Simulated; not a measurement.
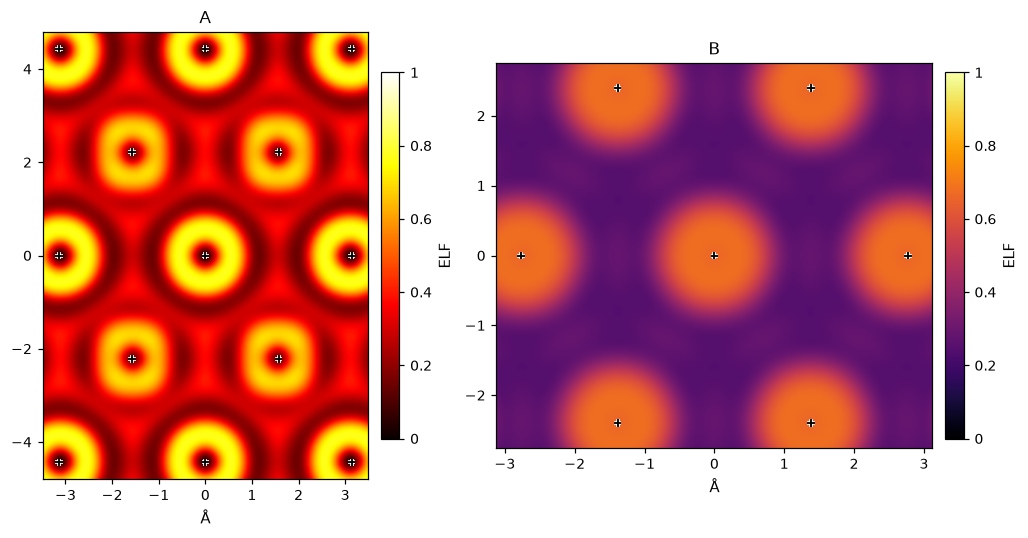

The electron localisation function of 2 systems, each on a plane through atoms (crosses mark nuclei in the plane).

Level of theory: DFT PBEsol, scalar-relativistic, plane waves, PAW.

System 1: Pt, the (111) plane of the conventional cell. Space group Fm-3m.

```xyz
4
Lattice="3.9181 0.0000 0.0000 0.0000 3.9181 0.0000 0.0000 0.0000 3.9181" Properties=species:S:1:pos:R:3 pbc="T T T"
Pt    0.0000    0.0000    0.0000
Pt    1.9590    1.9590    0.0000
Pt    1.9590    0.0000    1.9590
Pt    0.0000    1.9590    1.9590
```

System 2: NbRu, the (101) plane of the conventional cell. Space group Pm-3m; computed without spin polarisation.

```
CELL_PARAMETERS angstrom
3.13919 0.00000 0.00000
0.00000 3.13919 0.00000
0.00000 0.00000 3.13919
ATOMIC_POSITIONS crystal
Nb 0.00000 0.00000 0.00000
Ru 0.50000 0.50000 0.50000
```

Question: Which map belongs to which system?

Answer: Panel A is system 2, NbRu: the plane holds Nb and Ru. Nb–Ru (2.72 Å): the ELF is about 0.25 at the midpoint: no shared electron pair shows on this line. Panel B is system 1, Pt: the plane holds Pt. Pt–Pt (2.77 Å): the ELF is about 0.30 at the midpoint; no shared electron pair shows on this line.

Of two timed runs behind this (PBEsol cell relaxation), the shorter took 9.9 s of wall time and the longer 51 s, on one thread of Arm Neoverse V1 or Intel Xeon at 2.5 GHz (Skylake/Cascade Lake). The hosts were shared with other jobs. The program was a development build.
